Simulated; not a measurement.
# Run report: InAs, geometry relaxation (part 1 of 3)

InAs (slab, 12 atoms in the cell), computed with DFT PBE, scalar-relativistic, plane waves, PAW, no spin polarisation.

The structure derives from an entry of the Crystallography Open Database. It belongs to a series of runs on one base structure; here: (1 1 0) slab, atoms relaxed.

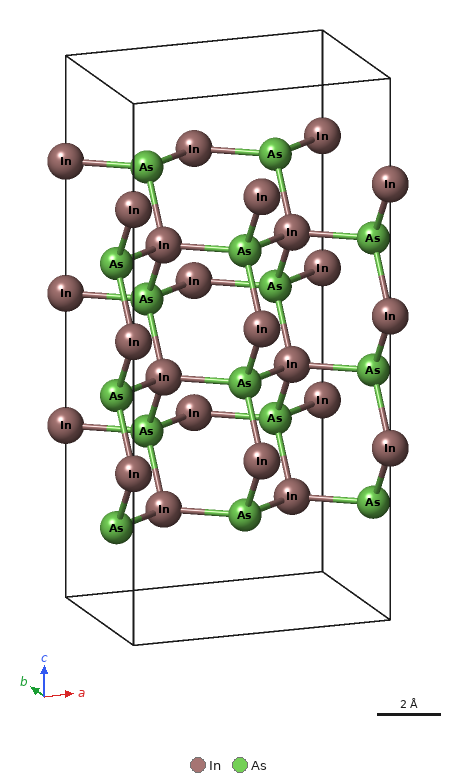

Fig. 1: The starting structure (ball-and-stick view of the 2 × 1 repeat of the cell, with the vacuum cut short, seen slightly off an axis). An atom can appear more than once, as a periodic image.

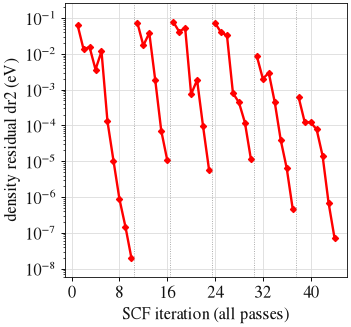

Fig. 2: Convergence of the self-consistent field: density residual dr2 against the SCF iteration. The dotted lines part the SCF passes of the relaxation: geometry steps, rejected trials and re-solves on a re-selected basis. The 6 passes take 6 to 10 iterations each, 44 in all.

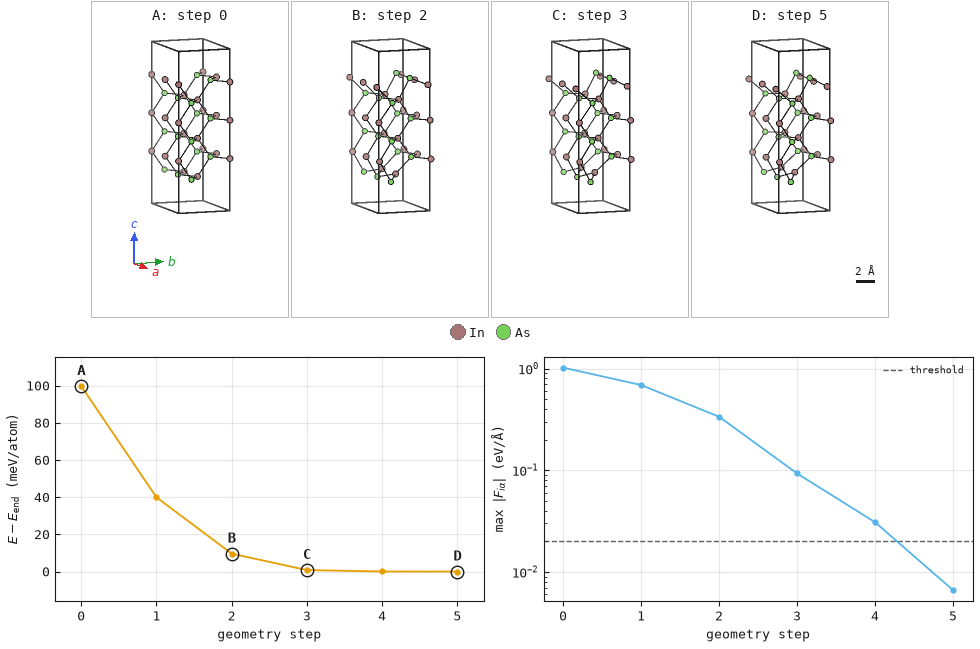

Fig. 3: Frames of the relaxation (ball-and-stick view of the 2 × 1 repeat of the cell, with the vacuum cut short, seen slightly off an axis) above the curves, on which the letters mark them (the first geometry is step 0 here and step 1 in the log).

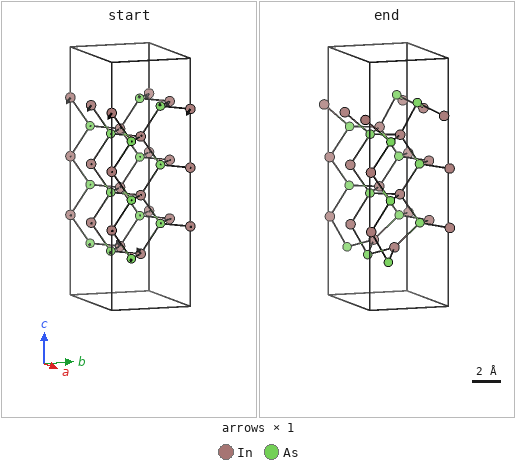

Fig. 4: Before (left) and after (right) the relaxation, at one scale (ball-and-stick view of the 2 × 1 repeat of the cell, with the vacuum cut short, seen slightly off an axis). The black arrows give the displacements, at true length. The largest moves, 0.61 Å, are those of In1 and In11. By element the largest moves are In 0.61 Å, As 0.28 Å. The lattice vectors keep their values. Among the contacts that change: As8–In9 2.679 → 2.713 Å, As10–In11 2.679 → 2.648 Å, As4–In5 2.679 → 2.704 Å, As6–In7 2.679 → 2.668 Å. Among the angles that change: In1–As2–In3 109.5° → 89.6°, As2–In1–As4 109.5° → 123.8°, In1–As4–In5 109.5° → 95.6°. The energy falls by 99.7 meV per atom in 5 geometry steps. The largest force component goes from 1 to 0.0066 eV/Å. (Atoms are counted from 1 in the order of the input.)

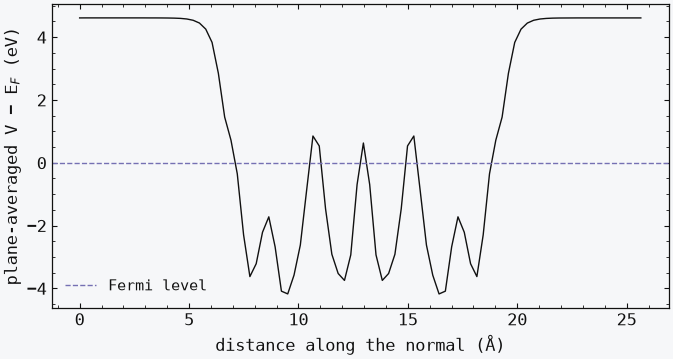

Fig. 5: Plane average of the electrostatic potential energy of an electron across the cell, from the Fermi level. The vacuum level lies 4.61 eV above the Fermi level.

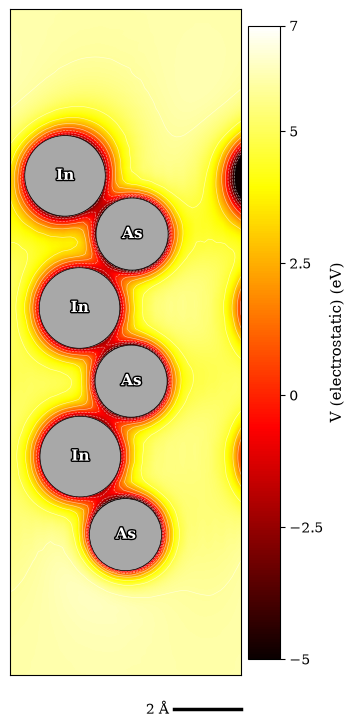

Fig. 6: Electrostatic potential energy of an electron on the (100) plane of the calculation cell, a cut from vacuum to vacuum. Grey discs, where drawn, cover atomic cores. The plotted fields are those of the smooth pseudo-waves, so they aren't physical inside the PAW spheres.

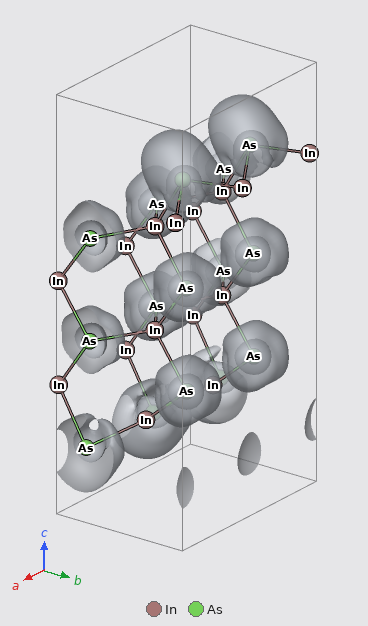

Fig. 7: Isosurface of the electron localisation function at 0.6 (grey), seen at an oblique angle. Only the valence region is drawn (cores and ρ < 0.01 e/Å³ removed). Sticks mark near contacts. Profiles from the grid: In–As (2.65 Å): the ELF is about 0.55 at the midpoint.

The input that produced these results follows, with the program's output.

## The input
```yaml
crystal:
  lattice:
    - [4.3746994688, 0.0, 0.0]
    - [0.0, 6.1867593201, 0.0]
    - [0.0, 0.0, 25.936748672]
  atoms:
    - { symbol: In, position: [0.5, 0.5, 0.2891650027] }
    - { symbol: As, position: [0.0, 0.25, 0.2891650027] }
    - { symbol: In, position: [0.0, 0.0, 0.3734990016] }
    - { symbol: As, position: [0.5, 0.75, 0.3734990016] }
    - { symbol: In, position: [0.5, 0.5, 0.4578330005] }
    - { symbol: As, position: [0.0, 0.25, 0.4578330005] }
    - { symbol: In, position: [0.0, 0.0, 0.5421669995] }
    - { symbol: As, position: [0.5, 0.75, 0.5421669995] }
    - { symbol: In, position: [0.5, 0.5, 0.6265009984] }
    - { symbol: As, position: [0.0, 0.25, 0.6265009984] }
    - { symbol: In, position: [0.0, 0.0, 0.7108349973] }
    - { symbol: As, position: [0.5, 0.75, 0.7108349973] }
basis:
  ecutwfc: 420
kpoints:
  mp_grid: { grid: [8, 6, 1] }
hamiltonian:
  xc: pbe
scf:
  occupations: { method: gaussian, width: 0.1 }
output:
  forces: true
  eigenvalues: true
  write_density: true
  write_potential: true
  elf: true
  volumetric_format: npy
relax:
  adjacent_minimum: "off"
  f_tol: 0.02
  max_steps: 60
efield:
  axis: 3
  dipole_correction: true
  ramp_width: 0.04
```

Command:
```bash
dft run input.yaml --threads 1 --pin off --max-ram 2560MiB --backend cpu --events-out ev --progress --plain --runs-dir out
```

## Output
```
Engine: dft, x86_64-unknown-linux-gnu
Pseudopotentials: kind: paw
Pseudopotential: In, paw, valence charge 13, recommended cutoff 420 eV (normal), In.paw
Pseudopotential: As, paw, valence charge 15, recommended cutoff 420 eV (normal), As.paw
Functional definition: PBE
  parameter kappa = 0.804
  parameter beta = 0.06672455060314922
  exchange = pbe_x(kappa = kappa, mu = beta*pi^2/3)
  correlation = pbe_c(beta = beta)
Crystal: 12 atoms, lattice volume = 701.984 Å³
Basis set: ecut = 420 eV, 13733 PW (Γ), exchange–correlation on 60×90×360 points (8 copies of the dense FFT grid, shifted against one another)
Bands: 101, of which v1, the nominal top of the filled ones, is band 84 counted from 1 (83 counted from 0)
Symmetry: 2 space group operations
k-points: 20 of 48 (time reversal used)
Non-local potential: In, projectors of the file, l = 0: 2, l = 1: 2, l = 2: 2, l = 3: 2
Non-local potential: As, projectors of the file, l = 0: 2, l = 1: 2, l = 2: 3, l = 3: 1
PAW form: soft (Blöchl's): semilocal exchange-correlation on the pseudo side does not see the compensation charge
PAW one-centre angular grid: In, 590 points (default); XC on 64 Gauss nodes
PAW one-centre angular grid: As, 590 points (default); XC on 64 Gauss nodes
Initial density: superposition of atomic densities (neutral atoms: chi_scale 0, normalization atom), corrected by the library's trained network
Initial wavefunctions: pseudopotential atomic-orbital guess
Functional: x = pbe(κ = 0.804, μ = 0.2195149727645171), c = pbe(β = 0.06672455060314922)
SCF iter   1: F=—  HF=-62724.120247 eV  |F-HF|=—  |Δ(HF+E_count)|=         —  Δρ=1.86e-3  dr2=6.39e-2  ethr=1.77e-3  p=0.000 e·Å  D=3.44e-14 V/Å  ΔV_dip=-0.00 eV  dr2_dipole=2.04e-7  V_vac-E_F(+/−)=4.44/4.44 eV  ⟨swp⟩=6.6  Hψ=7913  notcnv=0  defer=33
efield: sawtooth ramp at fractional position 0.9800 (placed from the atoms, in the widest stretch of the axis that holds none; the zero of the levels goes with the place), width 0.0400; the density the first Hamiltonian is built on has a dipole p = 0.000 e·Å; the dipole correction subtracts the counter field D = 3.44e-14 V/Å, which shifts the + side's vacuum level by -0.00 eV against the − side's; the planar-averaged density in the ramp window peaks in size at 2.8e-6 e/Å³
preconditioner: auto → Resta (q_TF=auto, 2.150 Å⁻¹)  ε∞=2.2  [insulator: Δε(μ)=0.315 eV  Ē_g=13.270 eV  σ=0.100 eV  W_gap=0.97  n_scr=126 (ndim 8)  ℏωp=14.6 eV  f_vac=0.477  D(μ)=0.07/eV (n_scr^D=0)  ε∞_Penn≈2.2  vacuum switching on, ρ_ref=1.3e-2 e/Å³]
SCF iter   2: F=—  HF=-62724.103772 eV  |F-HF|=—  |Δ(HF+E_count)|=   1.65e-2  Δρ=8.83e-4  dr2=1.34e-2  ethr=3.80e-5  p=-0.000 e·Å  D=-8.00e-5 V/Å  ΔV_dip=0.00 eV  dr2_dipole=7.07e-6  V_vac-E_F(+/−)=4.43/4.43 eV  ⟨swp⟩=2.0  Hψ=3420  notcnv=0  defer=57
SCF iter   3: F=—  HF=-62724.104533 eV  |F-HF|=—  |Δ(HF+E_count)|=   7.61e-4  Δρ=5.36e-4  dr2=1.56e-2  ethr=7.98e-6  p=0.002 e·Å  D=3.92e-4 V/Å  ΔV_dip=-0.01 eV  dr2_dipole=1.71e-4  V_vac-E_F(+/−)=4.38/4.39 eV  ⟨swp⟩=2.0  Hψ=3105  notcnv=0  defer=57
SCF iter   4: F=—  HF=-62724.103634 eV  |F-HF|=—  |Δ(HF+E_count)|=   8.99e-4  Δρ=2.75e-4  dr2=3.66e-3  ethr=7.98e-6  p=-0.004 e·Å  D=-1.01e-3 V/Å  ΔV_dip=0.03 eV  dr2_dipole=1.16e-3  V_vac-E_F(+/−)=4.44/4.41 eV  ⟨swp⟩=2.0  Hψ=2059  notcnv=0  defer=57
SCF iter   5: F=—  HF=-62724.104439 eV  |F-HF|=—  |Δ(HF+E_count)|=   8.05e-4  Δρ=2.53e-4  dr2=1.18e-2  ethr=2.18e-6  p=0.011 e·Å  D=2.91e-3 V/Å  ΔV_dip=-0.08 eV  dr2_dipole=9.63e-3  V_vac-E_F(+/−)=4.38/4.45 eV  ⟨swp⟩=2.0  Hψ=2125  notcnv=0  defer=96
SCF iter   6: F=—  HF=-62724.103629 eV  |F-HF|=—  |Δ(HF+E_count)|=   8.10e-4  Δρ=8.54e-5  dr2=1.30e-4  ethr=2.18e-6  p=0.001 e·Å  D=2.32e-4 V/Å  ΔV_dip=-0.01 eV  dr2_dipole=6.25e-5  V_vac-E_F(+/−)=4.41/4.41 eV  ⟨swp⟩=2.0  Hψ=2010  notcnv=0  defer=96
SCF iter   7: F=—  HF=-62724.103671 eV  |F-HF|=—  |Δ(HF+E_count)|=   4.26e-5  Δρ=3.02e-5  dr2=1.05e-5  ethr=7.76e-8  p=0.000 e·Å  D=4.12e-5 V/Å  ΔV_dip=-0.00 eV  dr2_dipole=1.86e-6  V_vac-E_F(+/−)=4.41/4.41 eV  ⟨swp⟩=2.0  Hψ=2225  notcnv=0  defer=97
iter 8 did not close the SCF: its close was put off until two iterations running show no level that it waits for move by more than its bar (scf_convergence_deferred on its scf_iter line)
SCF iter   8: F=-62724.103682 eV  HF=-62724.103681 eV  |F-HF|=1.06e-6  |Δ(HF+E_count)|=   9.55e-6  Δρ=9.70e-6  dr2=8.84e-7  ethr=5.95e-9  p=0.000 e·Å  D=1.77e-6 V/Å  ΔV_dip=-0.00 eV  dr2_dipole=4.98e-9  V_vac-E_F(+/−)=4.41/4.41 eV  ⟨swp⟩=18.4  Hψ=20569  notcnv=0
iter 9 did not close the SCF: its close was put off until two iterations running show no level that it waits for move by more than its bar (scf_convergence_deferred on its scf_iter line)
SCF iter   9: F=-62724.103682 eV  HF=-62724.103682 eV  |F-HF|=3.44e-8  |Δ(HF+E_count)|=   1.29e-6  Δρ=3.26e-6  dr2=1.50e-7  ethr=5.26e-10  p=0.000 e·Å  D=2.11e-6 V/Å  ΔV_dip=-0.00 eV  dr2_dipole=1.78e-9  V_vac-E_F(+/−)=4.41/4.41 eV  ⟨swp⟩=9.4  Hψ=14878  notcnv=0
SCF iter  10: F=-62724.103682 eV  HF=-62724.103682 eV  |F-HF|=4.25e-9  |Δ(HF+E_count)|=   1.12e-7  Δρ=1.18e-6  dr2=2.00e-8  ethr=8.93e-11  p=-0.000 e·Å  D=-1.19e-6 V/Å  ΔV_dip=0.00 eV  dr2_dipole=4.66e-11  V_vac-E_F(+/−)=4.41/4.41 eV  ⟨swp⟩=8.2  Hψ=13254  notcnv=0
SCF 1 converged in 10 iterations: F = -62724.103682 eV  dr2 = 2.00e-8
  greatest PAW one-centre occupation: 0.999 electrons in one spin orbital (limit 2), on the As atom at site 11 (counted from 0), in its partial waves of l = 2
relax step   1: F+E_penalty+E_count = -62724.10368229 eV  Δ(F+E_penalty+E_count) = +0.000e0 eV  max|allowed force component| = 1.021e0 eV/Å  Δτ_max = 0.0000 Å  (10 SCF iters, dr2 threshold 1.00e-5 eV, accepted)
Initial density: handed on by an earlier stage of this run
Initial wavefunctions: those handed on with the density
iter 1 solved again at ethr=4.47e-5 eV; its pass at ethr=3.10e-3 eV (dr2=7.51e-2 eV) is discarded
SCF iter   1: F=—  HF=-62724.838772 eV  |F-HF|=—  |Δ(HF+E_count)|=         —  Δρ=3.97e-3  dr2=7.47e-2  ethr=4.47e-5  p=-0.000 e·Å  D=-1.19e-6 V/Å  ΔV_dip=0.00 eV  dr2_dipole=4.72e-11  V_vac-E_F(+/−)=4.43/4.43 eV  ⟨swp⟩=1.9  Hψ=7140  notcnv=0  defer=183
efield: sawtooth ramp at fractional position 0.9800 (handed on by an earlier solve), width 0.0400; the density the first Hamiltonian is built on has a dipole p = -0.000 e·Å; the dipole correction subtracts the counter field D = -1.19e-6 V/Å, which shifts the + side's vacuum level by +0.00 eV against the − side's; the planar-averaged density in the ramp window peaks in size at 2.7e-7 e/Å³
preconditioner: auto → Resta (q_TF=auto, 2.150 Å⁻¹)  ε∞=2.2  [insulator: Δε(μ)=0.445 eV  Ē_g=13.313 eV  σ=0.100 eV  W_gap=1.00  n_scr=126 (ndim 8)  ℏωp=14.6 eV  f_vac=0.479  D(μ)=0.00/eV (n_scr^D=0)  ε∞_Penn≈2.2  vacuum switching on, ρ_ref=1.3e-2 e/Å³]
SCF iter   2: F=—  HF=-62724.823288 eV  |F-HF|=—  |Δ(HF+E_count)|=   1.55e-2  Δρ=1.84e-3  dr2=1.72e-2  ethr=4.44e-5  p=-0.000 e·Å  D=-5.92e-7 V/Å  ΔV_dip=0.00 eV  dr2_dipole=4.86e-10  V_vac-E_F(+/−)=4.54/4.54 eV  ⟨swp⟩=2.0  Hψ=2854  notcnv=0  defer=183
SCF iter   3: F=—  HF=-62724.825175 eV  |F-HF|=—  |Δ(HF+E_count)|=   1.89e-3  Δρ=6.56e-4  dr2=3.82e-2  ethr=1.02e-5  p=0.000 e·Å  D=5.54e-6 V/Å  ΔV_dip=-0.00 eV  dr2_dipole=2.37e-8  V_vac-E_F(+/−)=4.51/4.51 eV  ⟨swp⟩=2.0  Hψ=2908  notcnv=0  defer=184
SCF iter   4: F=—  HF=-62724.821377 eV  |F-HF|=—  |Δ(HF+E_count)|=   3.80e-3  Δρ=2.02e-4  dr2=1.82e-3  ethr=1.02e-5  p=-0.000 e·Å  D=-1.02e-5 V/Å  ΔV_dip=0.00 eV  dr2_dipole=4.57e-8  V_vac-E_F(+/−)=4.61/4.61 eV  ⟨swp⟩=2.0  Hψ=2204  notcnv=0  defer=191
SCF iter   5: F=—  HF=-62724.821262 eV  |F-HF|=—  |Δ(HF+E_count)|=   1.14e-4  Δρ=7.74e-5  dr2=7.15e-5  ethr=1.08e-6  p=0.000 e·Å  D=2.67e-5 V/Å  ΔV_dip=-0.00 eV  dr2_dipole=3.23e-7  V_vac-E_F(+/−)=4.59/4.59 eV  ⟨swp⟩=1.9  Hψ=2086  notcnv=0  defer=191
SCF iter   6: F=-62724.821264 eV  HF=-62724.821269 eV  |F-HF|=4.59e-6  |Δ(HF+E_count)|=   6.42e-6  Δρ=3.01e-5  dr2=1.08e-5  ethr=3.88e-8  p=-0.000 e·Å  D=-8.28e-5 V/Å  ΔV_dip=0.00 eV  dr2_dipole=3.22e-6  V_vac-E_F(+/−)=4.60/4.59 eV  ⟨swp⟩=19.4  Hψ=21823  notcnv=0
SCF 2 converged in 6 iterations: F = -62724.821264 eV  dr2 = 1.08e-5
```

The PBE relaxation behind this (12 atoms in its input) needed 23 min on one thread of Intel Xeon Platinum 8259CL (Skylake/Cascade Lake), with a peak memory of 1.5 GiB. The host was shared, and the program was a development build.
